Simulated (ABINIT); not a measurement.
# NbC (Niobocarbide) (Fm-3m) in ABINIT: notebook, part 2 of 2

ABINIT 10.8.3 (patched build).

## (3) Band structure, LDA-PZ

run.abi

```
ndtset 2

pp_dirpath "./"
pseudos "Nb.LDA_PW-JTH.xml, C.LDA_PW-JTH.xml"

acell 5.9717819488 5.9717819488 5.9717819488
rprim
     0.0000000000     0.7071067812     0.7071067812
     0.7071067812     0.0000000000     0.7071067812
     0.7071067812     0.7071067812     0.0000000000
ntypat 2
znucl 41 6
natom 2
typat 1 2
xred
     0.0000000000     0.0000000000     0.0000000000
     0.5000000000     0.5000000000     0.5000000000

ecut 20.0
pawecutdg 40.0

ixc 2

occopt 3
tsmear 0.05 eV

nstep 100

iomode 3
prtwf 0
prteig 0
prtebands 0
enunit 1
prtden1 1

kptopt1 1
ngkpt1 10 10 10
nshiftk1 1
shiftk1 0.0 0.0 0.0
nband1 13
tolvrs1 1.0e-9

iscf2 -2
getden2 1
nband2 19
nbdbuf2 4
tolwfr2 1.0e-11
kptopt2 -9
ndivsm2 5
prteig2 1
prtvol2 -3
kptbounds2
     0.0000000000     0.0000000000     0.0000000000
     0.5000000000     0.0000000000     0.5000000000
     0.5000000000     0.2500000000     0.7500000000
     0.3750000000     0.3750000000     0.7500000000
     0.0000000000     0.0000000000     0.0000000000
     0.5000000000     0.5000000000     0.5000000000
     0.6250000000     0.2500000000     0.6250000000
     0.5000000000     0.2500000000     0.7500000000
     0.5000000000     0.5000000000     0.5000000000
     0.3750000000     0.3750000000     0.7500000000
```

Potentials or basis: JTH PAW LDA v2.0.

Started as:

```bash
> abinit run.abi > log 2>&1
```

run.abo:

```text
.Version 10.8.3 of ABINIT
 DATASET    1 : space group Fm -3 m (#225); Bravais cF (face-center cubic)
================================================================================
 Values of the parameters that define the memory need for DATASET  1.
     intxc =       0    ionmov =       0      iscf =      17    lmnmax =      18
     lnmax =       6     mgfft =      27  mpssoang =       3    mqgrid =    3001
     natom =       2  nloc_mem =       2    nspden =       1   nspinor =       1
    nsppol =       1      nsym =      48    n1xccc =       1    ntypat =       2
    occopt =       3   xclevel =       1
       mpw =         656          nfft =       19683          nkpt =          47
 PAW method is used; the additional fine FFT grid is defined by:
   mgfftf=        36    nfftf =     46656
================================================================================
================================================================================

 DATASET    2 : space group Fm -3 m (#225); Bravais cF (face-center cubic)
================================================================================
 Values of the parameters that define the memory need for DATASET  2.
     intxc =       0    ionmov =       0      iscf =      -2    lmnmax =      18
     lnmax =       6     mgfft =      27  mpssoang =       3    mqgrid =    3001
     natom =       2  nloc_mem =       2    nspden =       1   nspinor =       1
    nsppol =       1      nsym =      48    n1xccc =       1    ntypat =       2
    occopt =       3   xclevel =       1
       mpw =         660          nfft =       19683          nkpt =          87
 PAW method is used; the additional fine FFT grid is defined by:
   mgfftf=        36    nfftf =     46656
[... 1382 lines left out ...]
  30.23651   35.57337   35.91532
 kpt#  85, nband= 19, wtk=  1.00000, kpt=  0.4028  0.4028  0.6944 (reduced coord)
 -40.75587  -17.30163  -17.10009  -16.84167    3.84162    8.96426   10.35271   10.70463
  15.03914   16.92152   17.99175   20.76957   21.33014   25.45325   27.34673   28.29929
  31.08724   34.68453   35.53047
 kpt#  86, nband= 19, wtk=  1.00000, kpt=  0.3889  0.3889  0.7222 (reduced coord)
 -40.75212  -17.26970  -17.14532  -16.86052    3.65274    9.29381   10.44096   10.96274
  14.69643   17.03593   18.08925   20.59252   20.82034   26.13210   26.97642   28.30247
  31.95171   33.85110   35.25310
 kpt#  87, nband= 19, wtk=  1.00000, kpt=  0.3750  0.3750  0.7500 (reduced coord)
 -40.74993  -17.27804  -17.13867  -16.87656    3.49716    9.55132   10.51370   11.21685
  14.38441   17.18181   18.12012   20.28993   20.62740   26.52982   26.54797   28.56966
  32.55061   33.37802   35.05217

== END DATASET(S) ==============================================================
================================================================================

 -outvars: echo values of variables after computation  --------
            acell      5.9717819488E+00  5.9717819488E+00  5.9717819488E+00 Bohr
           etotal1    -6.3531735819E+01
            fcart1    -0.0000000000E+00 -0.0000000000E+00 -0.0000000000E+00
                      -0.0000000000E+00 -0.0000000000E+00 -0.0000000000E+00
            rprim      0.0000000000E+00  7.0710678120E-01  7.0710678120E-01
                       7.0710678120E-01  0.0000000000E+00  7.0710678120E-01
                       7.0710678120E-01  7.0710678120E-01  0.0000000000E+00
           strten1     3.1883479913E-04  3.1883479913E-04  3.1883479913E-04
                       0.0000000000E+00  0.0000000000E+00  0.0000000000E+00
           xangst      0.0000000000E+00  0.0000000000E+00  0.0000000000E+00
                       2.2345499985E+00  2.2345499985E+00  2.2345499985E+00
             xred      0.0000000000E+00  0.0000000000E+00  0.0000000000E+00
                       5.0000000000E-01  5.0000000000E-01  5.0000000000E-01
 Calculation completed.
```

Run time: 32 s. Hardware: 1 thread of Arm Neoverse V1, shared host; peak memory 0.11 GiB.

Results:

| Property | Result |
| --- | --- |
| Free energy | -1728.7866 eV |
| Pressure | -9.4 GPa |
| Band gap on the k mesh | none (metal or under the smearing width) |
| Valence electrons inside the program's atomic spheres | Nb 10.17; C 2.43 |

Levels at the corners of the path, in eV from the Fermi level:
| point | band 5 | band 6 | band 7 | band 8 | band 9 | band 10 | band 11 | band 12 |
| --- | --- | --- | --- | --- | --- | --- | --- | --- |
| Γ | -13.23 | -1.26 | -1.26 | -1.26 | -0.14 | -0.14 | -0.14 | 0.42 |
| X | -11.87 | -4.13 | -3.74 | -1.22 | -1.22 | 2.07 | 3.31 | 3.31 |
| W | -11.04 | -4.56 | -4.29 | -4.29 | 1.60 | 1.60 | 3.32 | 5.26 |
| K | -11.13 | -5.08 | -4.12 | -3.41 | -0.24 | 2.55 | 3.49 | 5.66 |
| Γ | -13.23 | -1.26 | -1.26 | -1.26 | -0.14 | -0.14 | -0.14 | 0.42 |
| L | -9.49 | -7.49 | -5.04 | -5.04 | 2.20 | 2.20 | 3.62 | 5.88 |
| U | -11.13 | -5.08 | -4.12 | -3.41 | -0.24 | 2.55 | 3.49 | 5.66 |
| W | -11.04 | -4.56 | -4.29 | -4.29 | 1.60 | 1.60 | 3.32 | 5.26 |
| L | -9.49 | -7.49 | -5.04 | -5.04 | 2.20 | 2.20 | 3.62 | 5.88 |
| K | -11.13 | -5.08 | -4.12 | -3.41 | -0.24 | 2.55 | 3.49 | 5.66 |

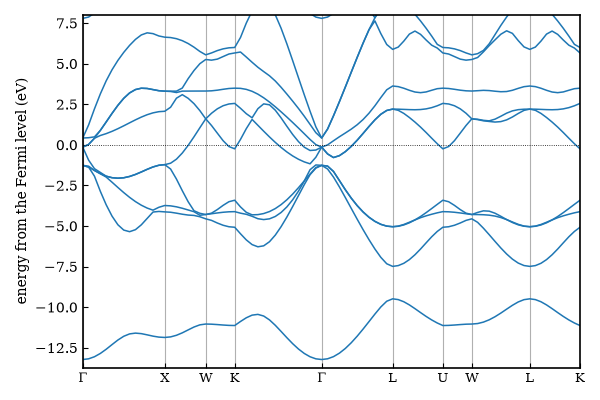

Bands along the path. Deeper bands lie below the picture.

## (4) Equation of state, AM05

run.abi

```
# Datasets: one volume each
ndtset 7
getwfk -1
scalecart1 3*0.9795861087
scalecart2 3*0.9864848297
scalecart3 3*0.9932883884
scalecart4 3*1.0000000000
scalecart5 3*1.0066227096
scalecart6 3*1.0131594038
scalecart7 3*1.0196128224

# Pseudopotentials
pp_dirpath "./"
pseudos "Nb.GGA_PBE-JTH.xml, C.GGA_PBE-JTH.xml"

# Structure
acell 5.9717819488 5.9717819488 5.9717819488
rprim
     0.0000000000     0.7071067812     0.7071067812
     0.7071067812     0.0000000000     0.7071067812
     0.7071067812     0.7071067812     0.0000000000
ntypat 2
znucl 41 6
natom 2
typat 1 2
xred
     0.0000000000     0.0000000000     0.0000000000
     0.5000000000     0.5000000000     0.5000000000

# Plane-wave basis
ecut 19.0
pawecutdg 38.0

# k points
kptopt 1
ngkpt 10 10 10
nshiftk 1
shiftk 0.0 0.0 0.0

# Exchange and correlation
ixc -120135

# Bands and occupations
nband 13
occopt 3
tsmear 0.00183747

# SCF cycle
nstep 100
tolvrs 1.0e-9

# Output
iomode 3
prtwf 1
prtden 0
prteig 0
prtebands 0
enunit 1
```

Potentials or basis: JTH PAW PBE v2.0.

Started as:

```bash
> abinit run.abi > log 2>&1
```

Wall time 100 s (1 thread of Arm Neoverse V1, shared host); peak memory 0.14 GiB.

It converged, with:

```yaml
Equilibrium_volume: 10.95 Å³/atom
Bulk_modulus: 323 GPa
Pressure_derivative_of_the_bulk_modulus: 4.3
```

Energy against volume, from the lowest point:
```
volume (Å³/atom)  energy (meV/atom)
          10.488              21.17
          10.711               5.49
          10.934               0.00
          11.158               3.88
          11.381              15.99
          11.604              35.53
          11.827              61.84
```

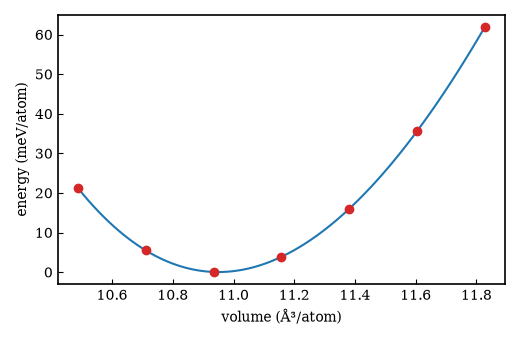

Energy against volume with the fitted curve.

Caveat: pressures at fixed basis lie under the slope of the energies; the PAW data sets were made with another functional, which shifts forces and pressure a little.

## (5) Equation of state, WC

Edit run.abi of step 4 so:

```diff
@@ -16,7 +16,7 @@
 # Structure
-acell 5.9717819488 5.9717819488 5.9717819488
+acell 3*1.0
 rprim
-     0.0000000000     0.7071067812     0.7071067812
-     0.7071067812     0.0000000000     0.7071067812
-     0.7071067812     0.7071067812     0.0000000000
+     0.0000000000     4.2226875118     4.2226875118
+     4.2226875118     0.0000000000     4.2226875118
+     4.2226875118     4.2226875118     0.0000000000
 ntypat 2
@@ -40,3 +40,3 @@
 # Exchange and correlation
-ixc -120135
+ixc 23
 
@@ -45,3 +45,3 @@
 occopt 3
-tsmear 0.00183747
+tsmear 0.05 eV
 
@@ -57,2 +57 @@
 prtebands 0
-enunit 1
```

Started as:

```bash
> abinit run.abi > log 2>&1
```

It took 79 s on 1 thread of Arm Neoverse V1, shared host; peak memory 0.14 GiB.

The run converged. Its results:

```yaml
Equilibrium_volume: 11.05 Å³/atom
Bulk_modulus: 318 GPa
Pressure_derivative_of_the_bulk_modulus: 4.2
```

Energy against volume, from the lowest point:
```tsv
volume (Å³/atom)	energy (meV/atom)
10.488	30.15
10.711	9.96
10.934	0.22
11.158	0.00
11.381	8.26
11.604	24.18
11.827	47.02
```

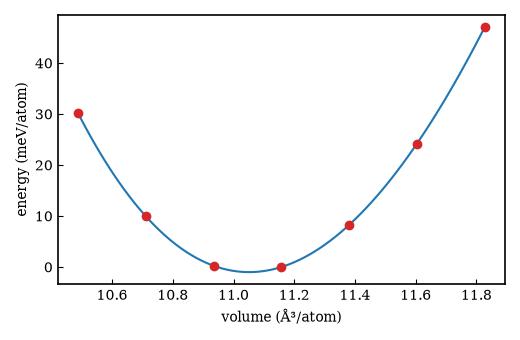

Energy against volume with the fitted curve.

Caveat: pressures at fixed basis lie under the slope of the energies; the PAW data sets were made with another functional, which shifts forces and pressure a little. Zero-point motion and thermal expansion aren't in these numbers.

## (6) Equation of state, PBE+D3(BJ)

Edit run.abi of step 5 so:

```diff
@@ -16,7 +16,7 @@
 # Structure
-acell 3*1.0
+acell 5.9717819488 5.9717819488 5.9717819488
 rprim
-     0.0000000000     4.2226875118     4.2226875118
-     4.2226875118     0.0000000000     4.2226875118
-     4.2226875118     4.2226875118     0.0000000000
+     0.0000000000     0.7071067812     0.7071067812
+     0.7071067812     0.0000000000     0.7071067812
+     0.7071067812     0.7071067812     0.0000000000
 ntypat 2
@@ -40,3 +40,4 @@
 # Exchange and correlation
-ixc 23
+ixc 11
+vdw_xc 7
 
@@ -57 +58,2 @@
 prtebands 0
+enunit 2
```

Potentials or basis: JTH PAW PBE v2.0.

Started as:

```bash
> abinit run.abi > log 2>&1
```

run.abo:

```text
.Version 10.8.3 of ABINIT
 DATASET    1 : space group Fm -3 m (#225); Bravais cF (face-center cubic)
================================================================================
 Values of the parameters that define the memory need for DATASET  1.
     intxc =       0    ionmov =       0      iscf =      17    lmnmax =      18
     lnmax =       6     mgfft =      24  mpssoang =       3    mqgrid =    3001
     natom =       2  nloc_mem =       2    nspden =       1   nspinor =       1
    nsppol =       1      nsym =      48    n1xccc =       1    ntypat =       2
    occopt =       3   xclevel =       2
       mpw =         571          nfft =       13824          nkpt =          47
 PAW method is used; the additional fine FFT grid is defined by:
   mgfftf=        36    nfftf =     46656
================================================================================
================================================================================
[... 71 lines left out ...]
 DATASET    7 : space group Fm -3 m (#225); Bravais cF (face-center cubic)
[... 1522 lines left out ...]
                      -0.0000000000E+00 -0.0000000000E+00 -0.0000000000E+00
            fcart5    -0.0000000000E+00 -0.0000000000E+00 -0.0000000000E+00
                      -0.0000000000E+00 -0.0000000000E+00 -0.0000000000E+00
[... 38 lines left out ...]
                       0.0000000000E+00  0.0000000000E+00  0.0000000000E+00
           xangst1     0.0000000000E+00  0.0000000000E+00  0.0000000000E+00
                       2.1889341377E+00  2.1889341377E+00  2.1889341377E+00
           xangst2     0.0000000000E+00  0.0000000000E+00  0.0000000000E+00
                       2.2043496747E+00  2.2043496747E+00  2.2043496747E+00
           xangst3     0.0000000000E+00  0.0000000000E+00  0.0000000000E+00
                       2.2195525668E+00  2.2195525668E+00  2.2195525668E+00
           xangst4     0.0000000000E+00  0.0000000000E+00  0.0000000000E+00
                       2.2345499985E+00  2.2345499985E+00  2.2345499985E+00
           xangst5     0.0000000000E+00  0.0000000000E+00  0.0000000000E+00
                       2.2493487742E+00  2.2493487742E+00  2.2493487742E+00
           xangst6     0.0000000000E+00  0.0000000000E+00  0.0000000000E+00
                       2.2639553443E+00  2.2639553443E+00  2.2639553443E+00
           xangst7     0.0000000000E+00  0.0000000000E+00  0.0000000000E+00
                       2.2783758308E+00  2.2783758308E+00  2.2783758308E+00
             xred      0.0000000000E+00  0.0000000000E+00  0.0000000000E+00
                       5.0000000000E-01  5.0000000000E-01  5.0000000000E-01
 Calculation completed.
```

Wall time 80 s (1 thread of Arm Neoverse V1, shared host); peak memory 0.14 GiB.

What came out:

```yaml
Equilibrium_volume: 11.00 Å³/atom
Bulk_modulus: 316 GPa
Pressure_derivative_of_the_bulk_modulus: 4.2
```

Energy against volume, from the lowest point:
```csv
volume (Å³/atom),energy (meV/atom)
10.488,25.11
10.711,7.47
10.934,0.00
11.158,1.85
11.381,11.96
11.604,29.52
11.827,53.83
```

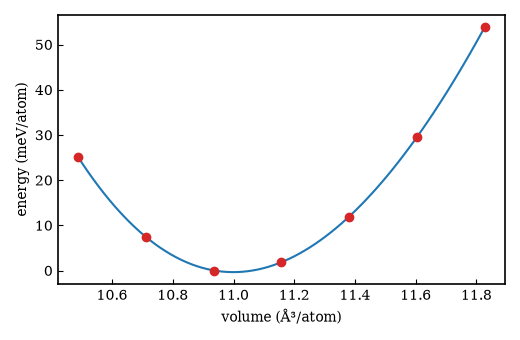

E(V) and its fit.

Caveat: pressures at fixed basis lie under the slope of the energies.

## (7) The runs side by side

```csv
task,level,potentials or basis,cutoff (eV),dispersion computed by,fine-grid cutoff,V0 (Å³/atom),B0 (GPa)
equation of state,RPBE+D3(BJ),JTH PAW PBE v2.0,517,simple-dftd3 1.7.0,1034.03 eV,-,-
band structure,LDA-PZ,JTH PAW LDA v2.0,544,-,1088.46 eV,-,-
equation of state,AM05,JTH PAW PBE v2.0,517,-,1034.03 eV,10.95,323
equation of state,WC,JTH PAW PBE v2.0,517,-,1034.03 eV,11.05,318
equation of state,PBE+D3(BJ),JTH PAW PBE v2.0,517,-,1034.03 eV,11.00,316
```

Alike in all rows: no spin polarisation; cell as given; k mesh 10 × 10 × 10; smearing fermi-dirac 0.05 eV.

Caveats: pressures at fixed basis lie under the slope of the energies (some runs); the PAW data sets were made with another functional, which shifts forces and pressure a little (some runs); the fit and the pressures disagree, or the minimum lies at the end of the range (some runs).

Absolute energies hang on the potentials; compare differences alone.
